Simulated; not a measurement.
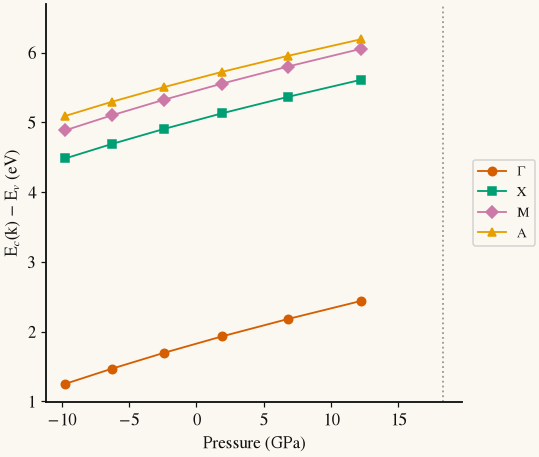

Lowest conduction level at each named k point, counted from the valence-band top at Γ. One run is left out (dotted line).

System: rutile-type SnO2, space group P4_2/mnm, 6 atoms in the cell. The cell is scaled at fixed shape and fractional positions. At 11.92 Å³/atom, a = 4.738 Å, c = 3.187 Å (tetragonal axes). r2SCAN+rVV10, built-in PAW, no spin polarisation, no spin-orbit coupling, 6×6×8 k mesh, 500 eV cutoff, Fermi-Dirac smearing of 0.05 eV.

```
pressure  Γ (eV)  X (eV)  M (eV)  A (eV)  volume (Å³/atom)
−9.8 GPa    1.25    4.48    4.88    5.09             12.64
−6.3 GPa    1.47    4.69    5.10    5.29             12.40
−2.4 GPa    1.69    4.90    5.32    5.50             12.16
 1.9 GPa    1.93    5.13    5.56    5.72             11.92
 6.8 GPa    2.18    5.36    5.80    5.95             11.68
12.2 GPa    2.44    5.61    6.05    6.19             11.45
```

Question: Fill in the row for 18.3 GPa.

Answer: Fits through the other points give 2.69 eV at Γ, 5.85 eV at X, 6.30 eV at M and 6.42 eV at A (parabolas). The run itself gives 2.71, 5.86, 6.32 and 6.44 eV, within 0.02 eV of the estimates.

Question: What are the pressure coefficients?

Answer: Straight lines through the points have slopes of +52 at Γ, +49 at X, +51 at M and +48 at A (meV per GPa). The points bend away from straight lines by up to 0.04 eV, so these are means over the range.

Question: Which of these conduction levels is lowest, and does that change?

Answer: The lowest is the one at Γ, over the whole range, so among these points the gap stays direct.

The PAW data sets were made with another functional. LDA, GGA and most meta-GGA functionals understate gaps.

Timing: 7 timed runs behind this (inputs of 6 atoms) took 8.2 to 12 s of wall time each (median 9.7 s), on 2 threads of Intel Xeon Platinum 8488C (Sapphire Rapids). Launch command: `dft run input.yaml --threads 2 --pin off --max-ram 5120MiB --backend cpu --events-out ev --progress --plain --runs-dir out`. The hosts were shared, so the times are rough. The program was a development build.
